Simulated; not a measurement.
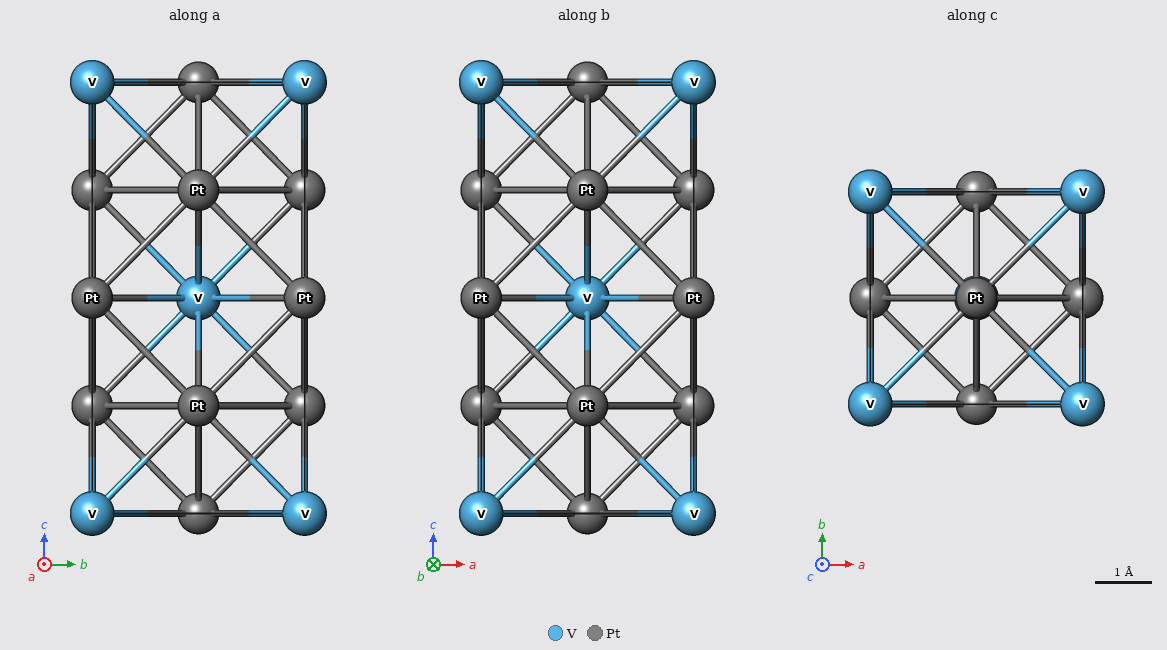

Shown here is a ball-and-stick view of the crystal, taken along the a axis, along the b axis and along the c axis. The lines enclose the conventional unit cell; boundary atoms appear with their images.

Treated as bonds: Pt–Pt up to 3.04 Å, Pt–V up to 3.06 Å (cut-off distances).

The composition is VPt$_{3}$.

> How is V coordinated?

Each V has twelve Pt in a cuboctahedral arrangement at about 2.7 Å.

> Describe the bonded network.

The bonds build a three-dimensional framework.

The structure comes from a structure as deposited in the Crystallography Open Database. Earlier steps of the study, as a rule a relaxation of our own, may have changed the cell and positions, so they can lie some per cent off the listed ones. An electronic-structure calculation with the program was run on it.

Time and hardware: the PBE single point behind this (4 atoms in its input) took 2.7 min of wall time on 4 threads of AMD EPYC 9R45 (Zen 5), with a peak memory of 3.5 GiB. The host was shared with other jobs. The program was a development build.
